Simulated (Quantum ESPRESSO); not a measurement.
**ThS: 6 runs along one coordinate**

System: ThS (2 atoms in the cell).
Method: Kohn-Sham DFT of a periodic cell, PBE, unnamed-code NC SR PBE actinides with PseudoDojo, no spin polarisation (Quantum ESPRESSO 7.5).

The 6 runs differ only in the geometry, by an even scaling of the cell at fixed fractional positions. The structure derives from an entry of the Crystallography Open Database.

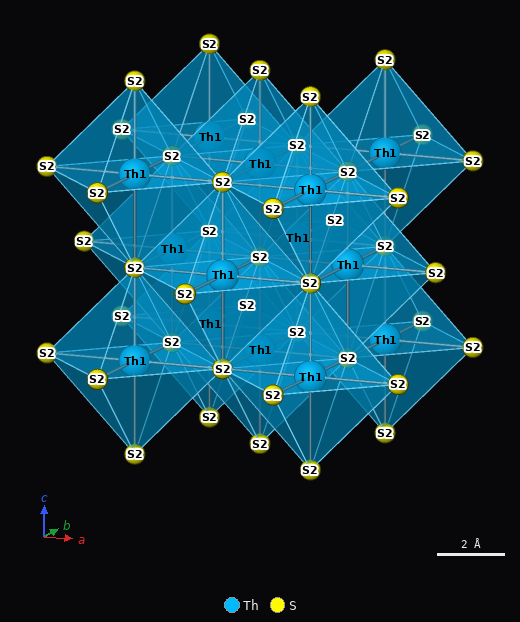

Figure 1. The structure of run 4 (polyhedral view of the cell 4 times as large as that of the calculation, set on its symmetry axes, seen slightly off an axis; polyhedra are completed across the faces of the cell; atoms are numbered from 1 in the order of the input).

### Input of run 4
```
&CONTROL
  calculation = 'scf'
  prefix = 'pwscf'
  outdir = './tmp'
  pseudo_dir = './pseudo'
  tprnfor = .true.
  tstress = .true.
  disk_io = 'nowf'
/
&SYSTEM
  ibrav = 0
  nat = 2
  ntyp = 2
  ecutwfc = 70
  nbnd = 21
  occupations = 'smearing'
  smearing = 'fd'
  degauss = 0.00367493
/
&ELECTRONS
  conv_thr = 4d-10
  electron_maxstep = 120
  mixing_beta = 0.5
/
ATOMIC_SPECIES
Th   232.0377 Th.upf
S     32.0600 S.upf
CELL_PARAMETERS angstrom
   0.0000000000    2.8598151179    2.8598151179
   2.8598151179    0.0000000000    2.8598151179
   2.8598151179    2.8598151179    0.0000000000
ATOMIC_POSITIONS crystal
Th     0.0000000000    0.0000000000    0.0000000000
S      0.5000000000    0.5000000000    0.5000000000
K_POINTS automatic
8 8 8 0 0 0
```

Command:
```bash
OMP_NUM_THREADS=2 pw.x -in pw.in > pw.out
```

Lattice vectors (Å) and fractional positions of run 4:
```
   0.000000    2.859815    2.859815
   2.859815    0.000000    2.859815
   2.859815    2.859815    0.000000
Th  0.000000  0.000000  0.000000
S   0.500000  0.500000  0.500000
```

Run 2 differs from it as follows:
```diff
-   0.0000000000    2.8598151179    2.8598151179
-   2.8598151179    0.0000000000    2.8598151179
-   2.8598151179    2.8598151179    0.0000000000
+   0.0000000000    2.8219323114    2.8219323114
+   2.8219323114    0.0000000000    2.8219323114
+   2.8219323114    2.8219323114    0.0000000000
```

### Results, with one run withheld

| run | volume per atom (Å³) | free energy per atom, from the lowest run given (meV) | pressure (GPa) |
| --- | --- | --- | --- |
| 1 | 22.013 | 33.39 | 8.22 |
| 2 | 22.472 | ? | ? |
| 3 | 22.931 | 3.44 | 2.44 |
| 4 | 23.389 | 0.00 | −0.01 |
| 5 | 23.848 | 3.21 | −2.21 |
| 6 | 24.306 | 12.38 | −4.17 |

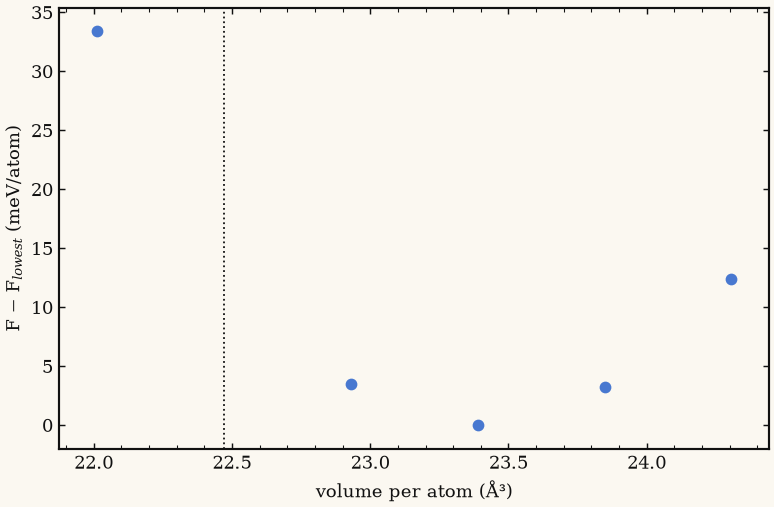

Figure 2. Free energy per atom of the runs given; the dotted line marks run 2.

Estimate the energy of run 2 from the others.

A cubic polynomial in V^(−2/3) (the Birch–Murnaghan form), fitted to the 5 runs given, misses them by under 0.01 meV per atom. With x = V^(−2/3) − 0.12267 Å⁻², it reads F = 0.2087 + 1040 x + 1.3031e+06 x² + 2.3024e+06 x³ (meV per atom). At run 2 it gives 14.29 meV per atom, and the run itself gives 14.28. The slope of the fit gives a pressure −dF/dV of 5.18 GPa there, and the run prints 5.17 GPa. The fit has its minimum at 23.389 Å³ per atom, where V d²F/dV² gives 118 GPa: the bulk modulus at this level, since symmetry fixes the shape and the positions.

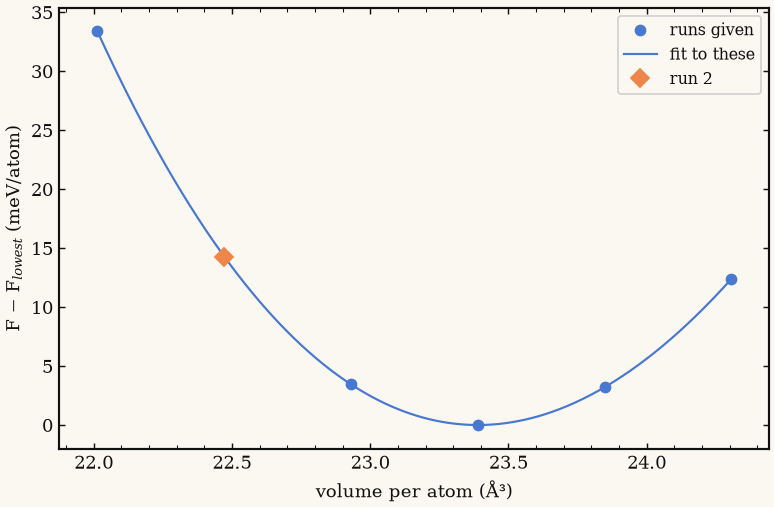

Figure 3. The fit and the withheld run.

### Some lines of the output (run 2)
```
[...]
     total energy              =    -369.27549538 Ry
     total energy              =    -369.27612456 Ry
     total energy              =    -369.27617731 Ry
     total energy              =    -369.27620831 Ry
     total energy              =    -369.27621703 Ry
     total energy              =    -369.27622003 Ry
     total energy              =    -369.27622060 Ry
     total energy              =    -369.27622055 Ry
     total energy              =    -369.27622057 Ry
     the Fermi energy is    17.8006 ev
!    total energy              =    -369.27622057 Ry
     The total energy is F=E-TS. E is the sum of the following terms:
     Computing stress (Cartesian axis) and pressure
          total   stress  (Ry/bohr**3)                   (kbar)     P=       51.75
```

Notes: Spin–orbit coupling is left out, which matters for Th.

Run times: 6 timed runs behind this (PBE single point; inputs of 2 atoms) needed 69 to 90 s of wall time each (median 83 s), on 2 threads of Arm Neoverse V1. The hosts were shared with other jobs, which can slow a run.
